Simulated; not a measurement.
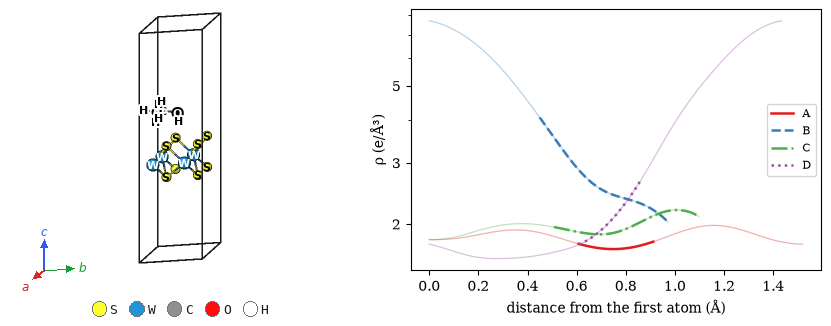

Figure. H6W4C2S8O (slab). Valence electron density along straight lines between neighbouring atoms. Thin, pale parts lie inside the atomic spheres. The structure is drawn too.

The calculation used DFT PBE+D3(BJ), scalar-relativistic, plane waves, PAW.

In a PAW calculation such maps are meaningful between the atoms, not at the nuclei.

Question: Which curve belongs to which contact (C–C, C–H, C–O and O–H)? The first atom named is at distance zero.

Answer: Curve A: C–C (1.52 Å): ρ at the midpoint is about 1.7 e/Å³. Curve B: O–H (0.97 Å): ρ at the midpoint is about 3.7 e/Å³. Curve C: C–H (1.10 Å): the density is about 1.9 e/Å³ at the midpoint. Curve D: C–O (1.43 Å): the density is about 2 e/Å³ at the midpoint.

Timing: the PBE+D3(BJ) single point behind this (21 atoms in its input) needed 29 s of wall time on 2 threads of Arm Neoverse V1, with a peak memory of 1.2 GiB. The host was shared with other jobs. The program was a development build.
